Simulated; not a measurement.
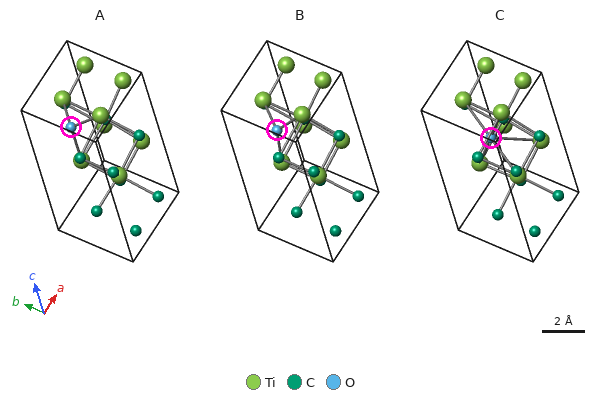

3 geometries from a converged minimum-energy path of a defect cell of composition Ti8C8O (17 atoms in the cell), shuffled. The picture is a ball-and-stick view of the reduced simulation cell (origin moved), seen from a free direction. The moving atom is ringed, with any periodic copies. Lengths and directions refer to the drawn axes. Bonds to atoms that aren't drawn are left out.

These are results of DFT PBE, scalar-relativistic, plane waves, PAW, not measurements. Settings: plane-wave cutoff 420 eV; k-point mesh 5 × 5 × 5; Gaussian smearing 0.1 eV; 5 movable images; climbing image.

Question: Which of them lies highest in energy?

Answer: C. In order along the path, whose images run from 0 to 6: C (image 3, +1.18 eV), B (image 5, +0.32 eV), A (image 6, 0.00 eV). The O atom travels furthest, 2.17 Å from end to end, along [−1 1 1], on a straight line. At the highest image its nearest neighbour (C) is 1.71 Å away, against 1.92 Å at the start, and the surrounding atoms stand up to 0.20 Å off the mean of their end positions.

Limits of the set-up: the periodic images lie only 6.1 Å apart, so the values are limited by the cell's size.

The run took 8.5 min on 4 threads of Intel(R) Xeon(R) Platinum 8488C (Sapphire Rapids) (shared host), peak memory 3 GiB.
